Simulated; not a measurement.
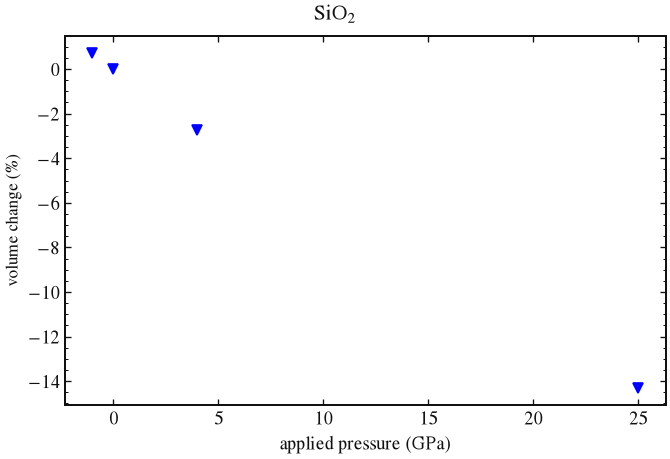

Plotted: volume change against applied pressure for SiO₂, space group I4/mmm (No. 139).

Structure:
```xyz
12
Lattice="-4.4694 4.4694 2.6157 4.4694 -4.4694 2.6157 4.4694 4.4694 -2.6157" Properties=species:S:1:pos:R:3 pbc="T T T"
Si    1.5817    1.5817    0.0003
Si   -2.8872    2.8872    2.6157
Si    2.8872   -2.8872    2.6157
Si    2.8877    2.8877    2.6154
O     2.2347    2.2347    1.3078
O     2.2347   -2.2347    1.3078
O    -2.2347    2.2347    1.3078
O     2.2347    2.2347   -1.3078
O     1.8664    0.0000    0.0000
O     0.0000    7.0724    0.0000
O     0.0000    1.8664    0.0000
O     7.0724    0.0000    0.0000
```

Calculation: volume, enthalpy and cell of a crystal along a series of hydrostatic pressures at zero temperature, keeping its symmetry; changes are against the given cell; the k mesh follows the cell and the gap; plane waves with PAW datasets, Γ-centred k mesh. Level: r2SCAN, no spin polarisation.

wave cutoff 500 eV; occupations Gaussian; k mesh at zero pressure 6×6×6; smearing width at zero pressure 0.02 eV.

The points at applied pressure 1 GPa and 12 GPa are left out of the plot. What values does the calculation give there?

```json
{"applied pressure (GPa)": "1", "volume change (%)": "-0.71"}
{"applied pressure (GPa)": "12", "volume change (%)": "-7.52"}
```

Time and hardware: 6 timed runs behind this (inputs of 12 atoms) took 48 s to 3.3 min of wall time each (median 2.9 min), on 2 threads of Intel Xeon 6975P-C (Granite Rapids) or Intel Xeon at 2.5 GHz (Skylake/Cascade Lake). Of these: r2SCAN cell relaxation, 48 s. The hosts were shared, so the times are rough. The program was a development build.
